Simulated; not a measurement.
Start from this file.

```
CELL_PARAMETERS angstrom
2.71344 0.00000 0.00000
0.00000 2.71344 0.00000
0.00000 0.00000 3.27958
ATOMIC_POSITIONS crystal
Zn 0.50000 0.50000 0.50000
Ni 0.00000 0.00000 0.00000
```

**Characterise the structure given above.**

The structure is one of ZnNi. The atoms follow space group P4/mmm (No. 123); the Bravais lattice is primitive tetragonal. The structure type is CuAu (L1₀) type. Atoms per cell: 2 (1 Zn, 1 Ni). The Zn atoms are each bonded to eight Ni and four Zn in a distorted cuboctahedral arrangement (2.52 Å to Ni, 2.71 Å to Zn). Each Ni atom is coordinated by eight Zn and four Ni in a distorted cuboctahedral arrangement (2.52 Å to Zn, 2.71 Å to Ni). The bonds build a three-dimensional framework.

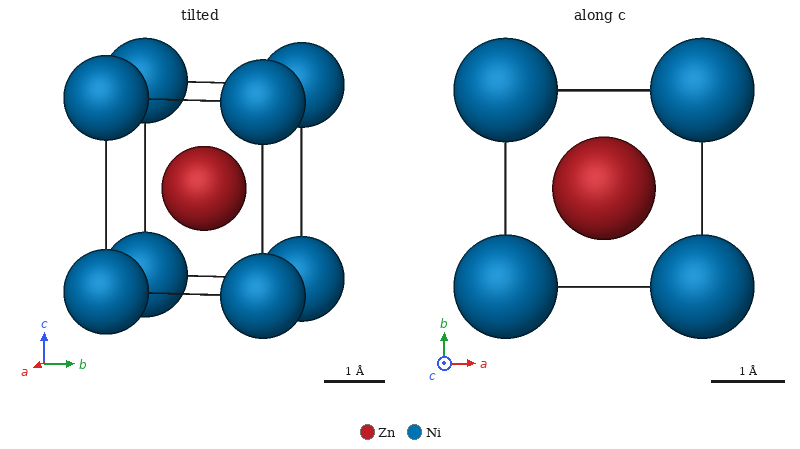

Drawn in the spheres-only manner and seen slightly off an axis and along the c axis. One conventional unit cell is outlined, and atoms on its boundary appear in each equivalent place. Colours: zinc red, nickel blue.

It derives from a structure as deposited in the Crystallography Open Database. Earlier steps of the study may have refined or changed the cell and positions. It was set up as input for a calculation with the program.

Time and hardware: the run behind this (8 atoms in its input, 2 SCF iterations) was stopped at its time limit after 45 s of wall time on 2 threads of Arm Neoverse N1, with a peak memory of 1.6 GiB. Command: `dft run input.yaml --threads 2 --pin off --max-ram 5120MiB --backend cpu --events-out ev --progress --plain --runs-dir out`. The host was shared with other jobs. The program was a development build.
